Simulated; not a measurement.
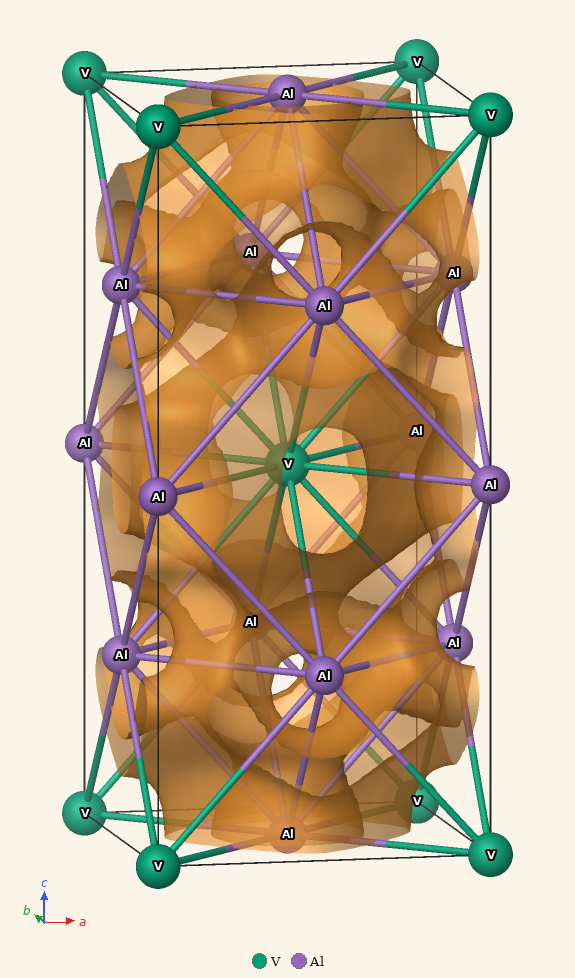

*Al3V. Isosurface of the ELF at 0.55 (orange), seen slightly off an axis. Only the valence region is drawn (cores and ρ < 0.01 e/Å³ removed). Sticks mark near contacts.*

Space group I4/mmm; a structure from a database of computed crystals, not necessarily the ambient phase; computed pressure about −4 GPa in this cell; the program warned that a starting moment wasn't kept; spin-polarised, but the moments vanished.

Theory: Kohn-Sham DFT of a periodic cell, PBE, built-in PAW.

**Describe the localisation domains.**

At this value the surface marks out one network that runs through the whole crystal, counted in one cell of 8 atoms. Any copies at cell faces, edges or corners count once. Along the contacts the grid gives the following. Al–Al (2.70 Å): the ELF peaks at about 0.70 between the atoms. Al–V (2.70 Å): the ELF is about 0.40 at the midpoint.

**Metal or insulator at this level of theory?**

It has no gap at the Fermi level at this level of theory.

Run time: the PBE single point behind this (4 atoms in its input) took 11 s of wall time on 2 threads of Arm Neoverse V1, with a peak memory of 0.48 GiB. The host was shared with other jobs. The program was a development build.
